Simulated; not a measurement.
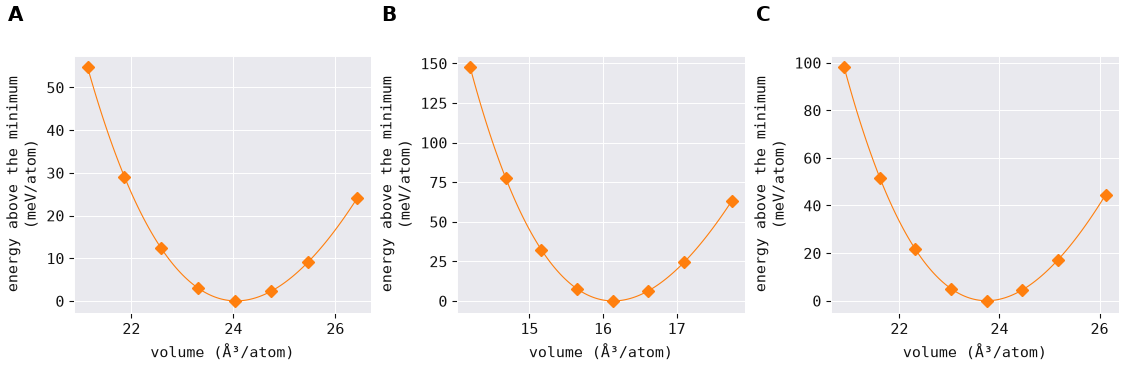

Each panel shows the energy above the minimum against volume for one of these solids: CuAu₃, Pm-3m (No. 221); MgTl, Pm-3m (No. 221); SnAs, Fm-3m (No. 225).

Method: third-order Birch-Murnaghan fit to density functional energies at scaled volumes of the given relaxed cell, shape and atoms relaxed at each volume (as far as symmetry leaves them free); energies count from the fitted minimum; plane waves with PAW datasets, Γ-centred k mesh. Level: r2SCAN, no spin polarisation.

Which panel belongs to which solid?

Answer. A is MgTl (energy above the minimum from 0.0 meV/atom to 54.7 meV/atom, V0 24.05 Å³/atom, B0 39.1 GPa); B is CuAu₃ (energy above the minimum from 0.0 meV/atom to 147.5 meV/atom, V0 16.14 Å³/atom, B0 154 GPa); C is SnAs (energy above the minimum from −0.1 meV/atom to 98.0 meV/atom, V0 23.74 Å³/atom, B0 72 GPa).

Timing: 24 of the runs behind this (inputs of 2 to 4 atoms) took 8.2 s to 1.9 min of wall time each (median 21 s), on 1 to 4 threads of various AMD EPYC, Arm Neoverse and Intel Xeon processors. The hosts were shared, so the times are rough. The program was a development build.
